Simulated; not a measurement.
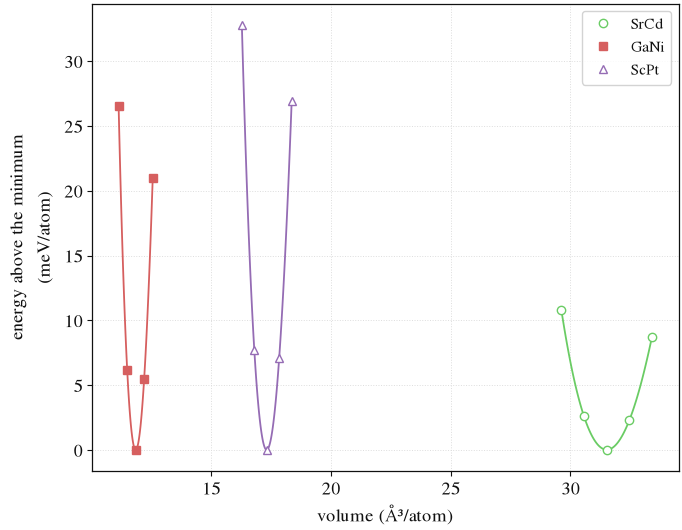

The picture above shows the energy above the minimum against volume, with one curve for each compound, for GaNi, ScPt and SrCd (all in space group Pm-3m (No. 221)).

How it was computed, with an electronic-structure code: third-order Birch-Murnaghan fit to density functional energies at scaled volumes of the given relaxed cell, shape and atoms relaxed at each volume (as far as symmetry leaves them free); energies count from the fitted minimum; plane waves with PAW datasets, Γ-centred k mesh. Level: PBEsol, no spin polarisation.

- wave cutoff: 420 eV
- occupations: Gaussian
- smearing width: 0.1 eV

Settings that differ: SrCd: k mesh 10×10×10; GaNi: k mesh 14×14×14; ScPt: k mesh 14×14×14.

Q: Order the curves by fitted equilibrium volume, smallest first.

A: GaNi 11.86, ScPt 17.32, SrCd 31.52 Å³/atom.

Q: Order the curves by fitted bulk modulus, smallest first.

A: SrCd 27, ScPt 152, GaNi 176 GPa.

Keep in mind: no spin polarisation, a magnetic state may lie lower (GaNi).

Wall times with 2 atoms in the input, where recorded: PBEsol single point (12 runs), 2.7 to 3.8 s each; PBEsol cell relaxation (3 runs), 16 to 18 s each. They ran on one thread of Arm Neoverse V1 or Arm Neoverse V2. This isn't a like-for-like benchmark. The hosts were shared, so the times are rough. The program was a development build.
